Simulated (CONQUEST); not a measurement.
# BaSi2: 7 runs along one coordinate

System: BaSi2 (P-3m1, 6 atoms in the cell).
Method: Kohn-Sham DFT of a periodic cell, PBE, PseudoDojo NC PBE, no spin polarisation (CONQUEST 1.3).

The 7 runs differ only in the geometry, by an even scaling of the cell at fixed fractional positions. The structure derives from a Materials Project entry.

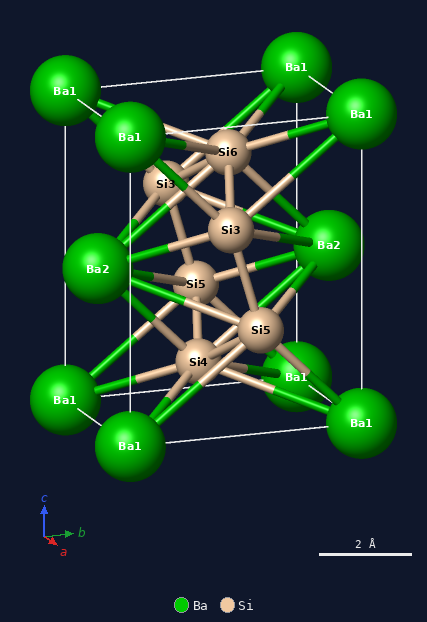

Figure 1. The structure of run 4 (ball-and-stick view of the cell of the calculation, seen slightly off an axis; atoms are numbered from 1 in the order of the input).

## Input of run 4
```
IO.Title BaSi2
IO.Coordinates coords.dat
IO.FractionalAtomicCoords T
IO.Iprint 2
IO.Iprint_init 1
General.NumberOfSpecies 2
General.PseudopotentialType hamann
AtomMove.TypeOfRun static
AtomMove.FullStress T
Grid.PointsAlongX 40
Grid.PointsAlongY 60
Grid.PointsAlongZ 72
DM.SolutionMethod diagon
Diag.MPMesh T
Diag.GammaCentred T
Diag.MPMeshX 7
Diag.MPMeshY 5
Diag.MPMeshZ 4
Diag.kT 0.00183747
minE.SCTolerance 1e-6
SC.MaxIters 100
IO.AtomChargeOutput T
%block ChemicalSpeciesLabel
1 137.330 Ba
2 28.090 Si
%endblock
```

Command:
```bash
Conquest
```

Lattice vectors (Å) and fractional positions of run 4:
```
   4.062025    0.000000    0.000000
   0.000000    5.409108    0.000000
   0.000000    0.000000    7.035634
Ba  0.000000  0.000000  0.000000
Ba  0.500000  0.000000  0.500000
Si  0.000000  0.435764  0.666667
Si  0.500000  0.435764  0.166667
Si  0.000000  0.564236  0.333333
Si  0.500000  0.564236  0.833333
```

Run 5 has the same physical settings and fractional positions; its lattice vectors (Å) are:
```
   4.088927    0.000000    0.000000
   0.000000    5.444931    0.000000
   0.000000    0.000000    7.082229
```

## Results, with one run withheld

```tsv
run	volume per atom (Å³)	free energy per atom, from the lowest run given (meV)	pressure (GPa)
1	24.219	27.27	4.90
2	24.734	13.91	3.44
3	25.249	4.91	2.15
4	25.764	0.00	0.94
5	26.280	?	?
6	26.795	0.75	−1.05
7	27.310	5.47	−1.87
```

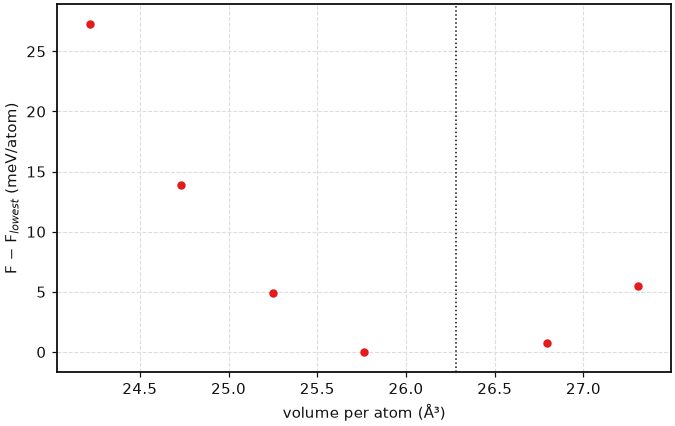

Figure 2. Free energy per atom of the runs given; the dotted line marks run 5.

Estimate the energy of run 5 from the others.

A cubic polynomial in V^(−2/3) (the Birch–Murnaghan form), fitted to the 6 runs given, misses them by at most 0.06 meV per atom. With x = V^(−2/3) − 0.11501 Å⁻², it reads F = 0.88678 + 2534.4 x + 7.517e+05 x² + 2.5553e+06 x³ (meV per atom). At run 5 it gives −1.24 meV per atom, and the run itself gives −1.21. The slope of the fit gives a pressure −dF/dV of −0.12 GPa there, and the run prints −0.14 GPa. The fit has its minimum at 26.218 Å³ per atom, where V d²F/dV² gives 51.5 GPa. Cell shape and fractional positions are held, so this is the stiffness under even scaling; the relaxed bulk modulus wasn't computed.

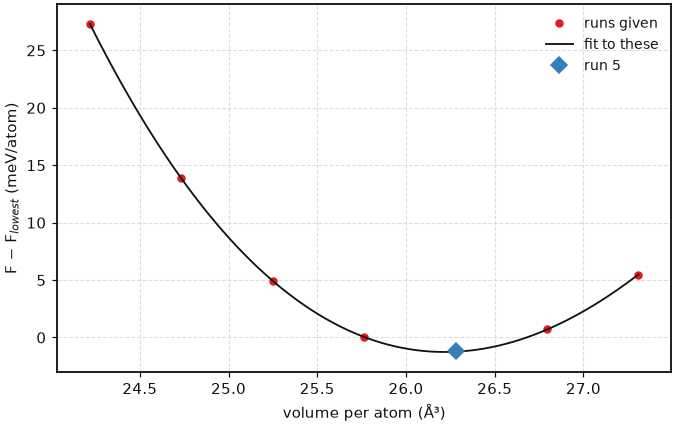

Figure 3. The fit and the withheld run.

## Some lines of the output (run 5)
```
[...]
          DFT Total Energy                 :       -73.148580096818193 Ha
          Free Energy (E-TS)               :       -73.149229880688338 Ha
          DFT Total Energy                 :       -73.148737705033525 Ha
          Free Energy (E-TS)               :       -73.149208645881643 Ha
          DFT Total Energy                 :       -73.148754296370640 Ha
          Free Energy (E-TS)               :       -73.149185458047768 Ha
          DFT Total Energy                 :       -73.148806828758637 Ha
          Free Energy (E-TS)               :       -73.149185026682886 Ha
          DFT Total Energy                 :       -73.148806258361134 Ha
          Free Energy (E-TS)               :       -73.149185087266673 Ha
          DFT Total Energy                 :       -73.148806412186502 Ha
      | Free Energy as E-TS      =       -73.149185087266673 Ha
      |* DFT total energy        =       -73.148806412186502 Ha
    force: Average pressure:     -0.14008027 GPa
```

Notes: With a small basis of atomic orbitals these values can differ much from converged plane-wave results.

Cost: 7 timed runs behind this (PBE equation of state) needed 67 to 78 s of wall time each (median 70 s), on one thread of AMD EPYC 9R45 (Zen 5). The hosts were shared, so the times are rough.
